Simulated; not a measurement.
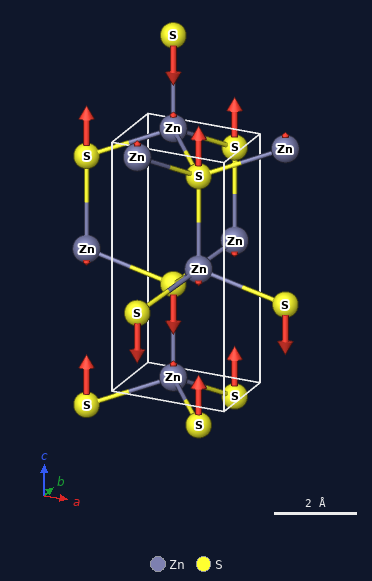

One vibrational mode of a crystal of ZnS relaxed at 3 GPa at the zone centre. Displacements are drawn as red arrows; their common scale and sign are arbitrary. The picture is a ball-and-stick view of the cell of the calculation, seen slightly off an axis.

Computed with DFT PBE, scalar-relativistic, plane waves, PAW.

The input:
```yaml
crystal:
  lattice:
    - [3.7929593505, 0.0, 0.0]
    - [-1.8964796753, 3.2847991531, 0.0]
    - [0.0, 0.0, 6.2276474148]
  atoms:
    - { symbol: Zn, position: [0.3333333333, 0.6666666667, 0.005471295] }
    - { symbol: Zn, position: [0.6666666667, 0.3333333333, 0.505471295] }
    - { symbol: S, position: [0.3333333333, 0.6666666667, 0.379528705] }
    - { symbol: S, position: [0.6666666667, 0.3333333333, 0.879528705] }
basis:
  ecutwfc: 420
kpoints:
  mp_grid: { grid: [12, 12, 6] }
hamiltonian:
  xc: pbe
scf:
  occupations: { method: fixed }
output:
  eigenvalues: true
phonons:
  method: dfpt
  dielectric: true
  rigid_motions: translations
  eigenvectors: true
```

Run as
```bash
dft run input.yaml --threads 1 --pin off --max-ram 3072MiB --backend cpu --events-out ev --progress --plain --runs-dir out
```

Frequencies are those without the non-analytic (LO–TO) term.

> Describe the mode and give its frequency.

This is the B₁ mode at 10.2 THz, the highest optical level, silent by symmetry (neither infrared- nor Raman-active). All motion is along c; atoms of one kind move against one another, with no net shift of any sublattice; it stretches short S–Zn bonds (2.33 Å); the kinetic energy is shared as S 96 %, Zn 4 %.

Time and hardware: the PBE phonon run behind this needed 4.9 min on one thread of Intel Xeon Platinum 8488C (Sapphire Rapids), with a peak memory of 2 GiB. The host was shared, and the program was a development build.
